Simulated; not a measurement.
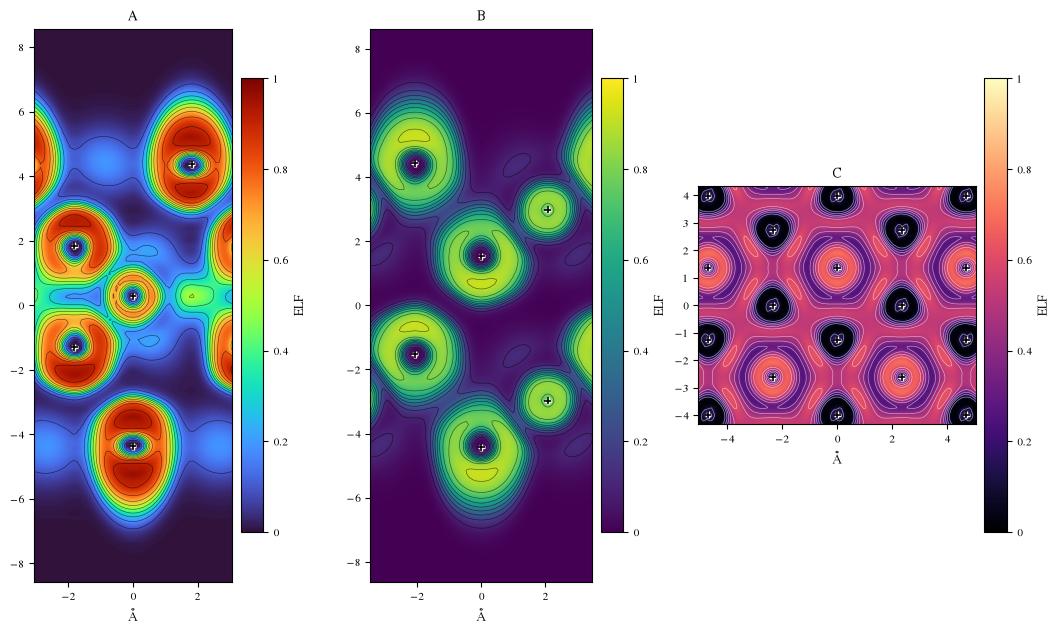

The electron localisation function of 3 systems, each on a plane through atoms (crosses mark nuclei in the plane).

Theory: DFT PBEsol, scalar-relativistic, plane waves, PAW.

System 1: Al₂Ru, the (001) plane of the conventional cell. Space group Fddd; a cell that goes back to a database of computed crystals (as listed there, or changed since), not necessarily the ambient phase; computed without spin polarisation.

```cif
data_structure
_symmetry_space_group_name_H-M 'P 1'
_symmetry_Int_Tables_number 1
_cell_length_a 4.7011
_cell_length_b 7.9753
_cell_length_c 8.7702
_cell_angle_alpha 90.000
_cell_angle_beta 90.000
_cell_angle_gamma 90.000
_cell_volume 328.82
loop_
_atom_site_label
_atom_site_type_symbol
_atom_site_fract_x
_atom_site_fract_y
_atom_site_fract_z
_atom_site_occupancy
Al1 Al 0.25000 0.07895 0.25000 1
Al2 Al 0.75000 0.57895 0.25000 1
Al3 Al 0.75000 0.07895 0.75000 1
Al4 Al 0.25000 0.57895 0.75000 1
Al5 Al 0.25000 0.42105 0.25000 1
Al6 Al 0.75000 0.92105 0.25000 1
Al7 Al 0.75000 0.42105 0.75000 1
Al8 Al 0.25000 0.92105 0.75000 1
Al9 Al 0.00000 0.17105 0.00000 1
Al10 Al 0.50000 0.67105 0.00000 1
Al11 Al 0.50000 0.17105 0.50000 1
Al12 Al 0.00000 0.67105 0.50000 1
Al13 Al 0.50000 0.32895 0.00000 1
Al14 Al 0.00000 0.82895 0.00000 1
Al15 Al 0.00000 0.32895 0.50000 1
Al16 Al 0.50000 0.82895 0.50000 1
Ru1 Ru 0.75000 0.25000 0.25000 1
Ru2 Ru 0.25000 0.75000 0.25000 1
Ru3 Ru 0.25000 0.25000 0.75000 1
Ru4 Ru 0.75000 0.75000 0.75000 1
Ru5 Ru 0.50000 0.00000 0.00000 1
Ru6 Ru 0.00000 0.50000 0.00000 1
Ru7 Ru 0.00000 0.00000 0.50000 1
Ru8 Ru 0.50000 0.50000 0.50000 1
```

System 2: WS₄ (slab), the (110) plane of the calculation cell, a cut from vacuum to vacuum. 

```yaml
crystal:
  lattice:
    - [3.14761, 0.00000, 0.00000]
    - [-1.57380, 2.72591, 0.00000]
    - [0.00000, 0.00000, 24.60753]
  atoms:
    - { symbol: S, position: [0.66667, 0.33333, 0.31584] }
    - { symbol: S, position: [0.33333, 0.66667, 0.44059] }
    - { symbol: W, position: [0.66667, 0.33333, 0.50476] }
    - { symbol: S, position: [0.33333, 0.66667, 0.56797] }
    - { symbol: S, position: [0.00000, 0.00000, 0.67086] }
```

System 3: HfS₂ (slab), the (110) plane of the calculation cell, a cut from vacuum to vacuum. 

```cif
data_structure
_symmetry_space_group_name_H-M 'P 1'
_symmetry_Int_Tables_number 1
_cell_length_a 3.5923
_cell_length_b 3.5923
_cell_length_c 23.8457
_cell_angle_alpha 90.000
_cell_angle_beta 90.000
_cell_angle_gamma 120.000
_cell_volume 266.49
loop_
_atom_site_label
_atom_site_type_symbol
_atom_site_fract_x
_atom_site_fract_y
_atom_site_fract_z
_atom_site_occupancy
S1 S 0.66667 0.33333 0.31452 1
Hf1 Hf 0.00000 0.00000 0.37532 1
S2 S 0.33333 0.66667 0.43611 1
S3 S 0.66667 0.33333 0.56389 1
Hf2 Hf 0.00000 0.00000 0.62468 1
S4 S 0.33333 0.66667 0.68548 1
```

Which map belongs to which system?

Panel A is system 2, WS₄: the plane holds S and W. W–S (2.39 Å): the ELF peaks at about 0.85 in the valence shell of S, 0.8 Å from its nucleus, and is about 0.45 at the midpoint. Panel B is system 3, HfS₂: the plane holds S and Hf. Hf–S (2.53 Å): the ELF peaks at about 0.85 in the valence shell of S, 0.8 Å from its nucleus, and is about 0.40 at the midpoint. Panel C is system 1, Al₂Ru: the plane holds Al and Ru. Al–Ru (2.62 Å): the ELF is about 0.40 at the midpoint.

Wall times: PBEsol single point (6 atoms), 15 s on one thread of Arm Neoverse V2; PBEsol cell relaxation (6 atoms), 29 s on 2 threads of Intel Xeon 6975P-C (Granite Rapids); PBEsol relaxation (5 atoms), 42 s on one thread of Arm Neoverse V2. Launch command of the longest: `dft run input.yaml --threads 1 --pin off --max-ram 2560MiB --backend cpu --events-out ev --progress --plain --runs-dir out`. The times give a sense of scale, and aren't a controlled comparison. The hosts were shared, so the times are rough. The program was a development build.
